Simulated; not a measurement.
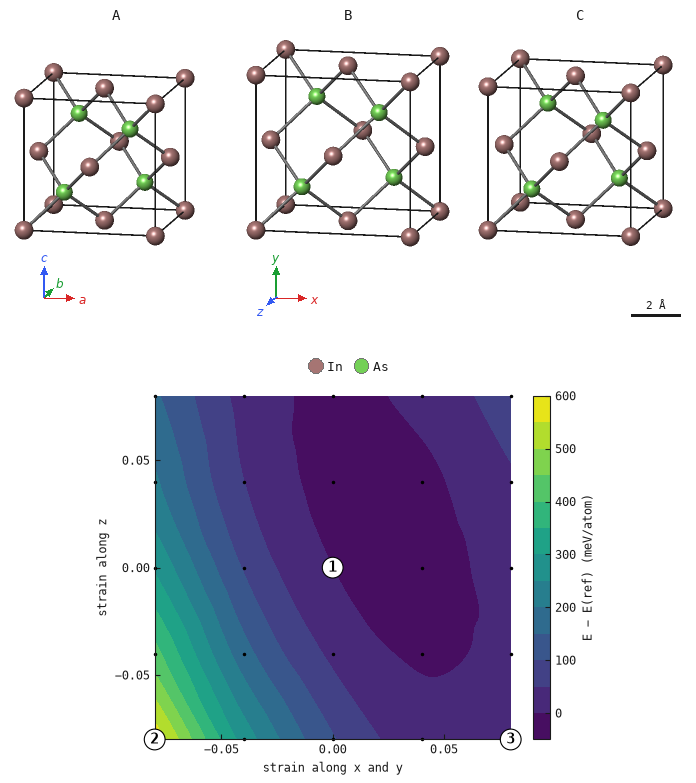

A scan of crystalline InAs (F-43m): the cell is strained equally along x and y and separately along z, with the atoms kept at their fractional coordinates. x, y and z are the Cartesian axes of the input. The map is interpolated between the computed points (dots). The frames are shuffled; each belongs to one numbered point. Style: ball-and-stick. Shown: the conventional cell (4 times the calculation's cell), slightly off an axis. Lengths and directions refer to the drawn axes.

Method: DFT PBE, scalar-relativistic, plane waves, PAW. Set-up: plane-wave cutoff 420 eV; k-point mesh 14 × 14 × 14; occupations gaussian; smearing width 0.15 eV; no spin polarisation. Energies (free energies at the smearing named) are counted from the cell as listed in its source, which wasn't relaxed.

### Which frame belongs to which numbered point?

Point 1 is frame C, at (0.000, 0.000) and 0 meV/atom; 2 is frame A, at (−0.080, −0.080) and 586 meV/atom; 3 is frame B, at (0.080, −0.080) and 21 meV/atom. In pairs of (strain along x and y; strain along z): the lowest computed point lies at (0.040, 0.000) (−18 meV/atom), the highest at (−0.080, −0.080) (586 meV/atom). The valley is tilted: raising the in-plane strain is made harder by raising the strain along z (cross term 0.60 of the geometric mean of the two curvatures). Over the ranges scanned the energy rises more along the first axis, the in-plane strain. The pressure runs from −5.3 GPa at (0.080, 0.080) to 32.6 GPa at (−0.080, −0.080).

Run times: 25 of the runs behind this (PBE single point; inputs of 2 atoms) took 4.2 to 17 s of wall time each (median 9.3 s), on one thread of Intel Xeon 6975P-C (Granite Rapids) or Intel Xeon at 2.5 GHz (Skylake/Cascade Lake). Launch command: `dft run input.yaml --threads 1 --pin off --max-ram 2560MiB --backend cpu --events-out ev --progress --plain --runs-dir out`. The hosts were shared, so the times are rough. The program was a development build.
